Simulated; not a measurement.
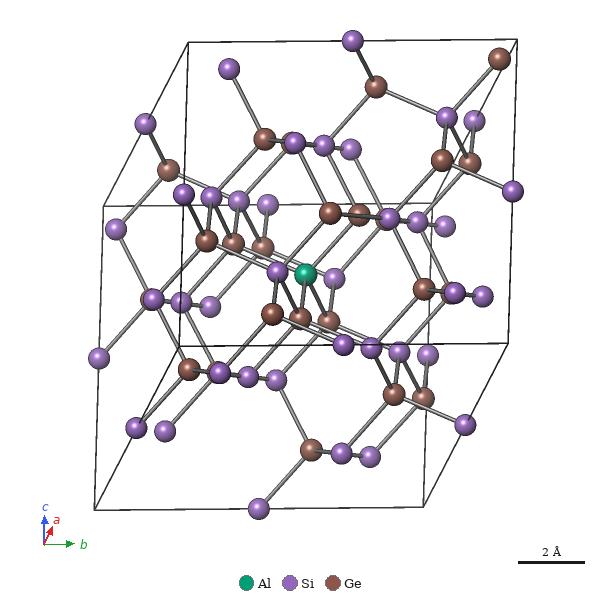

Ball-and-stick drawing of the structure, looking from a general direction. Lines trace the edges of the supercell. The host is SiGe, in a cell of 48 sites, and the cell carries a charge of -1.

What kind of defect was put in?

Answer. Aluminium on a silicon site (a substitutional impurity). It is bonded to four Ge in a tetrahedral arrangement at about 2.5 Å.

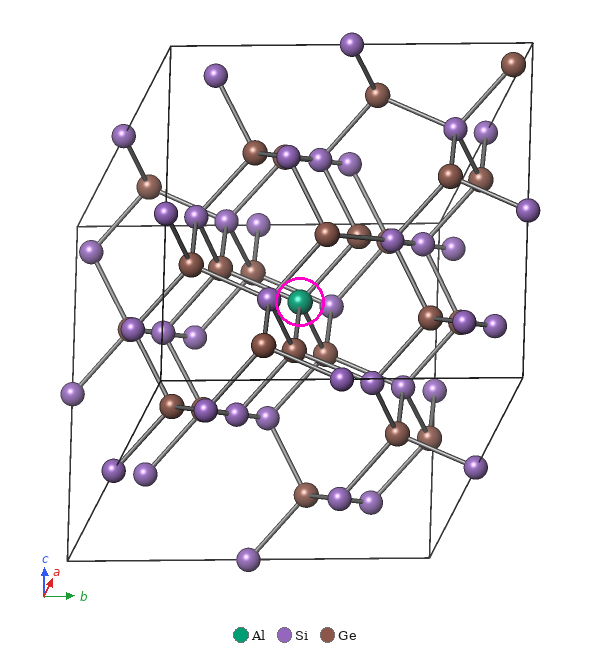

The same cell with a ring at the defect's site.

The atoms were relaxed in the host's cell with DFT PBE, scalar-relativistic, plane waves, PAW.

Cost: a run of the PBE relaxation behind this (48 atoms in its input) took 3.2 min (wall time) on 4 threads of Arm Neoverse N1, with a peak memory of 2.7 GiB. The machine was shared, and the program was a development build.
